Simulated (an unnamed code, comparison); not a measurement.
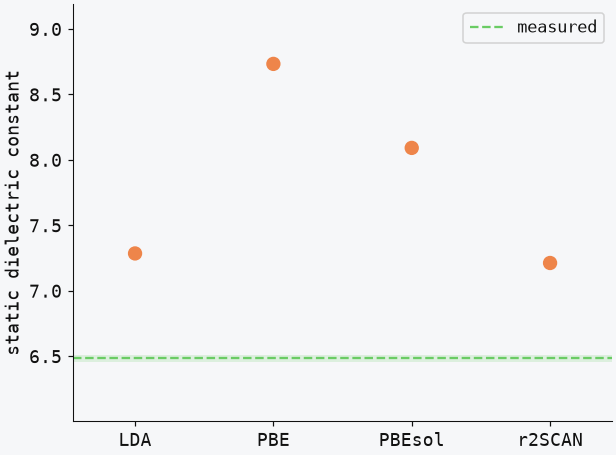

Plotted: static dielectric constant (clamped cell) by several levels of theory beside the measured value for CaF₂ (fluorite), space group Fm-3m (No. 225).

Starting cell:
```yaml
crystal:
  lattice:
    - [0.00000, 2.73100, 2.73100]
    - [2.73100, 0.00000, 2.73100]
    - [2.73100, 2.73100, 0.00000]
  atoms:
    - { symbol: Ca, position: [0.00000, 0.00000, 0.00000] }
    - { symbol: F, position: [0.25000, 0.25000, 0.25000] }
    - { symbol: F, position: [0.75000, 0.75000, 0.75000] }
```

Calculation (unnamed code): density functional and related methods for the ideal system with static nuclei, beside a published experiment.

measurement temperature 15 K.

The measurement: TE011 dielectric resonator; Bridgman-grown crystal machined into a cylinder.

Settings: LDA: 420 eV, k mesh 8×8×8, own relaxed cell; PBE: 420 eV, k mesh 8×8×8, own relaxed cell; PBEsol: 420 eV, k mesh 8×8×8, own relaxed cell; r2SCAN: 500 eV, k mesh 8×8×8, own relaxed cell.

Where a cell is printed it is the start; the values come from the cell relaxed at the level named.

Question: What is the measured value?

Answer: The measured value is 6.483 ± 0.026.

Question: Which level comes nearest, and how far is each from the measurement?

Answer: About equally near: r2SCAN; LDA. From nearest to farthest: r2SCAN 7.212 (+11 %); LDA 7.285 (+12 %); PBEsol 8.091 (+25 %); PBE 8.733 (+35 %).

Question: Do the levels err to one side?

Answer: All levels lie above the measurement.

Note: about the measurement: Microwave value at 29.25 GHz; abstract gives 6.484 at 15 K; uncertainty dominated by sample dimensions; about the measurement and the calculation: same quantity: 29.25 GHz lies far below the lattice modes, and clamped and free cells agree as fluorite is not piezoelectric; runs made as convergence tests (coarser mesh, lower cutoff, thinner slab) are left out here.

Notes kept with the whole set of runs made for this paper; some concern runs or levels that aren't shown here:
- The levels marked 'coarse k mesh' or 'cutoff lowered' are unconverged on purpose, to show what the saving costs.

Cost: 13 of the runs behind this (unnamed code) took 0.92 s to 5.6 min of wall time each (median 9 s), on 1 to 2 threads of various AMD EPYC, Arm Neoverse and Intel Xeon processors (where recorded). For example: PBEsol cell relaxation (3 atoms), 1.9 s on one thread; r2SCAN cell relaxation (3 atoms), 3.8 s on 2 threads; PBE+D3(BJ) cell relaxation (3 atoms), 5.4 s on one thread; LDA phonon run, 31 s on 2 threads; r2SCAN phonon run, 45 s on 2 threads; PBEsol phonon run, 3.4 min on one thread. The times give a sense of scale, and aren't a controlled comparison. Some hosts were shared, so the times are rough. The unnamed code was a development build.
